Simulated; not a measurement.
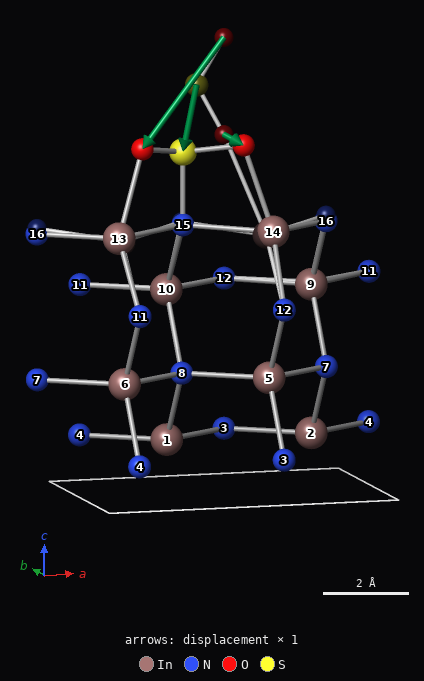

A constrained relaxation of a slab of composition In$_{8}$SN$_{8}$O$_{2}$ (cut from the F-43m phase). The starting structure is drawn faded, the final one solid; green arrows show the displacements, at their true length.

The picture is a ball-and-stick view of the cell of the calculation, outlined in the plane, without the vacuum (origin shifted), seen slightly off an axis.

Case: 1 SO2 a cell, upright, over a bridge N-In site. The slab is the (1 1 0) face of InN with SO2 on it. 8 atoms are held fixed.

Theory: DFT PBE, scalar-relativistic, plane waves, PAW. (plane-wave cutoff 420 eV; k-point mesh 3 × 4 × 1; occupations gaussian; smearing width 0.1 eV; no spin polarisation; dipole correction; atoms relaxed in a fixed cell; force threshold 0.04 eV/Å; at most 100 steps)

Atoms of which element are displaced furthest, and by how much?

Answer. Oxygen: up to 3.33 Å, against 1.64 Å for sulfur.

Describe the change and its energy.

Answer. Over 28 accepted moves (29 points after the start) the energy falls by 2.914 eV per cell of the calculation. The largest force component left free by the constraints goes from 7.9 to 0.033 eV/Å. The line search rejected the trial step at point 28 of the run, counted from 0. An O atom moves most: 3.33 Å at 41° to the normal (−c side). Largest moves by element: O 3.33 Å, S 1.64 Å, In 0.22 Å, N 0.13 Å. The cell stays as it was. Among the contacts that change: In–O 5.433 → 2.188 Å, N–S 3.325 → 1.748 Å, In–O 2.584 → 2.185 Å, O–S 1.346 → 1.545 Å. New near contacts form: In–O (5.43 → 2.19 Å), N–S (3.33 → 1.75 Å). Among the angles between lasting bonds that change: In–O–S 173.6° → 99.1°, O–S–O 120.0° → 107.4°, In–N–In 117.9° → 107.4°. The run took 16 min on 4 threads of Arm Neoverse V1 (shared host), peak memory 2.4 GiB.

Limits of the set-up: the periodic images lie only 5.0 Å apart, so the values are limited by the cell's size.
